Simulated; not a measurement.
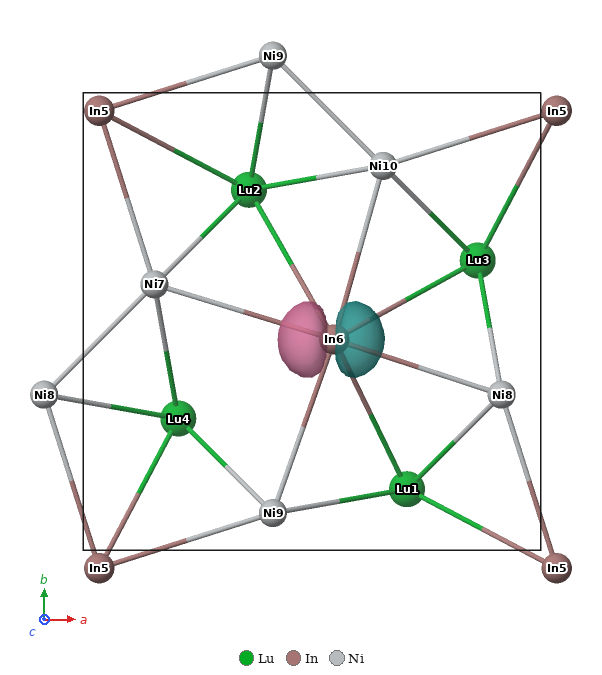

Lu2InNi2: one atom of the 10-atom cell (and its periodic copies) was moved a little. Density after less density before, teal at +0.5 and pink at −0.5 e/Å³, seen along the c axis; cell a = 7.24 Å, b = 7.24 Å, c = 3.44 Å, α = 90.00°, β = 90.00°, γ = 90.00°. The lobes lie largely inside the PAW sphere, where the density is a smoothed one.

Space group P4/mbm; the calculation finds a residual pressure of about 6 GPa at this fixed cell; computed without spin polarisation. The cell comes from a database of computed structures, not from a measurement.

Method: DFT PBE, scalar-relativistic, plane waves, PAW.

### Find the displaced atom and its direction.

In6 moved towards the teal lobe, to the right in the picture. In the run the shift was 0.10 Å along [1 0 0] in the axes of the cell drawn.

### What restoring force does the calculation give for this move?

The force on it changes by 0.63 eV/Å along the move, against it: a stiffness of about 6.3 eV/Å² for this sublattice shift.

Timing: of two timed runs behind this (inputs of 10 atoms), the shorter took 3.1 min of wall time and the longer 7.6 min, on 2 threads of Arm Neoverse N1. The hosts were shared with other jobs. The program was a development build.
